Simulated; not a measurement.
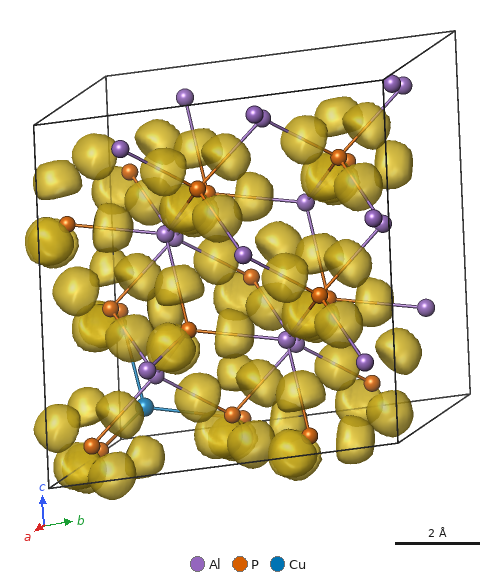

Figure 1: Al18CuP18 (cell with a defect). Isosurface of the electron localisation function at 0.85 (yellow), seen slightly off an axis. Only the valence region is drawn (cores and ρ < 0.01 e/Å³ removed). Sticks mark near contacts.

The program warned that a starting moment wasn't kept; spin-polarised.

Level of theory: DFT PBE, scalar-relativistic, plane waves, PAW.

In a PAW calculation such maps are meaningful between the atoms, not at the nuclei.

The calculation's input:

```
crystal:
  lattice:
    - [5.8314336284, -3.366779775, 6.3808424444]
    - [-1.0e-10, 6.7335595502, 6.3808424444]
    - [-5.8314336283, -3.3667797751, 6.3808424444]
  atoms:
    - { symbol: Al, position: [0.2222378353, 0.2222378353, 0.5555711686] }
    - { symbol: Al, position: [0.888904502, 0.5555711686, 0.5555711686] }
    - { symbol: Al, position: [0.5555711686, 0.2222378353, 0.2222378353] }
    - { symbol: Al, position: [0.888904502, 0.2222378353, 0.888904502] }
    - { symbol: Al, position: [0.2222378353, 0.5555711686, 0.2222378353] }
    - { symbol: Al, position: [0.5555711686, 0.888904502, 0.5555711686] }
    - { symbol: Al, position: [0.888904502, 0.888904502, 0.2222378353] }
    - { symbol: Al, position: [0.5555711686, 0.5555711686, 0.888904502] }
    - { symbol: Al, position: [0.2222378353, 0.888904502, 0.888904502] }
    - { symbol: Al, position: [0.6111267242, 0.2777933909, 0.6111267242] }
    - { symbol: Al, position: [0.2777933909, 0.6111267242, 0.6111267242] }
    - { symbol: Al, position: [0.9460204903, 0.2892681818, 0.2829677556] }
    - { symbol: Al, position: [0.2787522912, 0.2833091032, 0.9503918623] }
    - { symbol: Al, position: [0.6111267242, 0.6111267242, 0.2777933909] }
    - { symbol: Al, position: [0.9444600575, 0.9444600575, 0.6111267242] }
    - { symbol: Al, position: [0.2733317016, 0.9434218334, 0.297916221] }
    - { symbol: Al, position: [0.9444600575, 0.6111267242, 0.9444600575] }
    - { symbol: Al, position: [0.6111267242, 0.9444600575, 0.9444600575] }
    - { symbol: P, position: [0.3472066091, 0.3472066091, 0.6805399425] }
    - { symbol: P, position: [0.0138732758, 0.6805399425, 0.6805399425] }
    - { symbol: P, position: [0.6805399425, 0.3472066091, 0.3472066091] }
    - { symbol: P, position: [0.0085572946, 0.3454256925, 0.0300216069] }
    - { symbol: P, position: [0.3472066091, 0.6805399425, 0.3472066091] }
    - { symbol: P, position: [0.6805399425, 0.0138732758, 0.6805399425] }
    - { symbol: P, position: [0.0193078076, 0.0157033263, 0.333417859] }
    - { symbol: P, position: [0.6805399425, 0.6805399425, 0.0138732758] }
    - { symbol: P, position: [0.340950555, 0.0239929421, 0.0177832233] }
    - { symbol: P, position: [0.736095498, 0.4027621647, 0.736095498] }
    - { symbol: P, position: [0.4027621647, 0.736095498, 0.736095498] }
    - { symbol: P, position: [0.0694288314, 0.4027621647, 0.4027621647] }
    - { symbol: P, position: [0.4027621647, 0.4027621647, 0.0694288314] }
    - { symbol: P, position: [0.736095498, 0.736095498, 0.4027621647] }
    - { symbol: P, position: [0.0694288314, 0.0694288314, 0.736095498] }
    - { symbol: P, position: [0.4027621647, 0.0694288314, 0.4027621647] }
    - { symbol: P, position: [0.0694288314, 0.736095498, 0.0694288314] }
    - { symbol: P, position: [0.736095498, 0.0694288314, 0.0694288314] }
    - { symbol: Cu, position: [0.1470211707, 0.1364787288, 0.128745801], spin: 2.0 }
  host:
    lattice:
      - [3.8876224189, 0.0, 0.0]
      - [-1.9438112095, 3.3667797751, 0.0]
      - [0.0, 0.0, 6.3808424444]
    atoms:
      - { symbol: Al, position: [0.3333333333, 0.6666666667, 4.68392e-05] }
      - { symbol: Al, position: [0.6666666667, 0.3333333333, 0.5000468392] }
      - { symbol: P, position: [0.3333333333, 0.6666666667, 0.3749531608] }
      - { symbol: P, position: [0.6666666667, 0.3333333333, 0.8749531608] }
basis:
  ecutwfc: 420
  xc_grid: 2
kpoints:
  mp_grid: { grid: [2, 2, 2], shift: [0.5, 0.5, 0.5] }
hamiltonian:
  xc: pbe
scf:
  occupations: { method: gaussian, width: 0.01 }
output:
  forces: true
  stress: false
  eigenvalues: true
  populations: true
  charged_corrections:
    defect_position: [0.14285714, 0.14285714, 0.14285714]
    epsilon: [[10.2174, 0.0, 0.0], [0.0, 10.2174, 0.0], [0.0, 0.0, 10.9919]]
  write_density: true
  write_potential: true
  elf: true
  volumetric_format: npy
magnetization:
  spin_polarized: true
relax:
  adjacent_minimum: "off"
  f_tol: 0.025
  max_steps: 45
```

Run with:

```sh
dft run input.yaml --threads 4 --pin off --max-ram 10240MiB --backend cpu --events-out ev --progress --plain --runs-dir out
```

The fields are those of the run's last geometry, not of the input's.

Identify the bonds, lone pairs and shells in this picture.

The surface consists of 72 regions between bonded Al–P atoms, counted in one cell of 37 atoms. Any copies at cell faces, edges or corners count once. Along the contacts the grid gives the following. Al–P (2.37 Å): the ELF peaks at about 0.95 between the atoms. Cu–P (2.39 Å): the ELF peaks at about 0.70 in the valence shell of P, 0.8 Å from its nucleus, and is about 0.40 at the midpoint.

Time and hardware: the PBE relaxation behind this (37 atoms in its input) needed 5.4 min of wall time on 4 threads of Arm Neoverse V2, with a peak memory of 2.2 GiB. The machine was shared with other jobs. The program was a development build.
